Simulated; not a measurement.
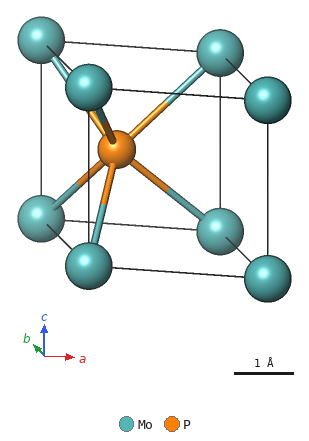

Phonons of crystalline MoP relaxed at 16 GPa, at the zone centre. The picture is a ball-and-stick view of the cell of the calculation, seen slightly off an axis.

Computed with DFT PBE, scalar-relativistic, plane waves, PAW. Set-up: plane-wave cutoff 420 eV; k-point mesh 18 × 18 × 14; occupations fermi dirac; smearing width 0.15 eV; target pressure 16 GPa; no spin polarisation.

The frequencies depend somewhat on the k-mesh and the smearing.

### List the optical modes.

The calculation's cell holds 2 atoms, so there are 3 optical modes, in 2 levels. The optical modes span E′ + A₂″. No level is unstable.

```tsv
level	symmetry	frequency (cm⁻¹)	activity
1	E′	432	infrared- and Raman-active
2	A₂″	440	infrared-active
```

The crystal is a metal, so free carriers screen the infrared response.

The modes drawn as arrows (one member of each degenerate set):

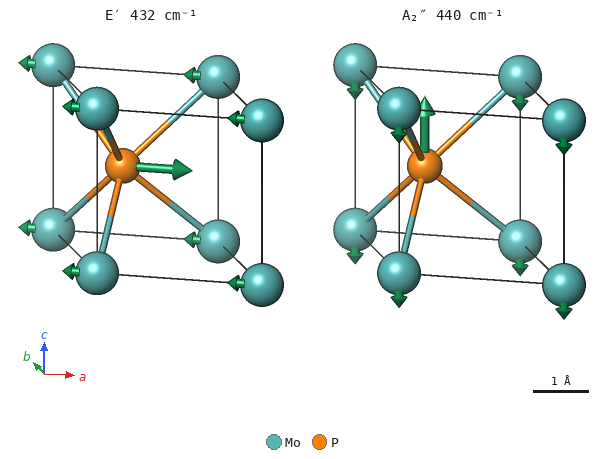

Run time: the PBE phonon run behind this took 73 s on one thread of Intel Xeon 6975P-C (Granite Rapids), with a peak memory of 1.1 GiB. The host was shared with other jobs. The program was a development build.
